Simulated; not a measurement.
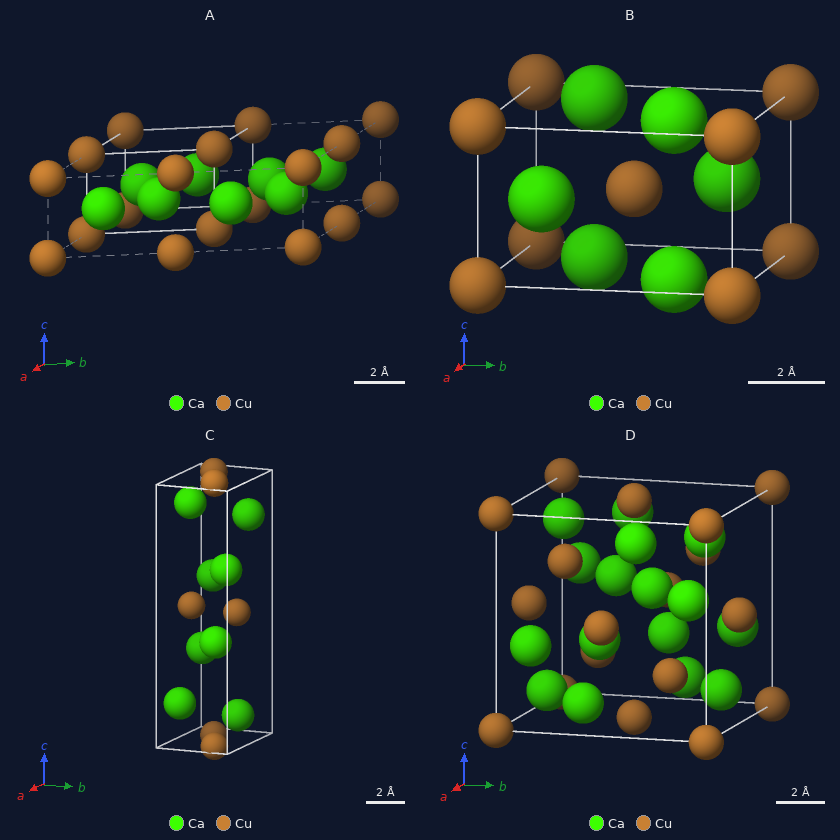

Four structures of Ca₂Cu, each relaxed to rest (conventional cells in solid outline, small ones repeated, each panel with its own scale). Method: DFT PBE, scalar-relativistic, plane waves, PAW, without spin polarisation.

Name the structure in each panel.

Answer. A: AlB₂ type, P6/mmm; B: 6 atoms a cell on a primitive tetragonal lattice, P4_2/mnm; C: 12 atoms a cell on a primitive orthorhombic lattice, Pnma; D: cubic Laves phase (C15, MgCu₂ type), Fd-3m.

Which of these is lowest in energy, and how far above it do the others lie?

Answer. C, then B (+109 meV/atom), A (+503 meV/atom) and D (+870 meV/atom), energies at zero smearing.

Collect the results in a table.

Answer.
| panel | structure | E − E(lowest) (meV/atom) | volume (Å³/atom) | gap (eV) |
| --- | --- | --- | --- | --- |
| C | Pnma | 0 | 30.6 | metal |
| B | P4_2/mnm | 109 | 33.4 | metal |
| A | P6/mmm | 503 | 26.6 | metal |
| D | Fd-3m | 870 | 33.8 | metal |

Some of these may be structure types tried for this composition rather than known phases, and the most stable form need not be among them. Gaps are taken on the k-mesh, the band path or extra points of each run.

Timing: 4 timed runs behind this (PBE cell relaxation; inputs of 3 to 12 atoms) needed 23 s to 19 min of wall time each, on one thread of various AMD EPYC and Intel Xeon processors. Launch command: `dft run input.yaml --threads 1 --pin off --max-ram 2560MiB --backend cpu --events-out ev --progress --plain --runs-dir out`. The hosts were shared, so the times are rough. The program was a development build.
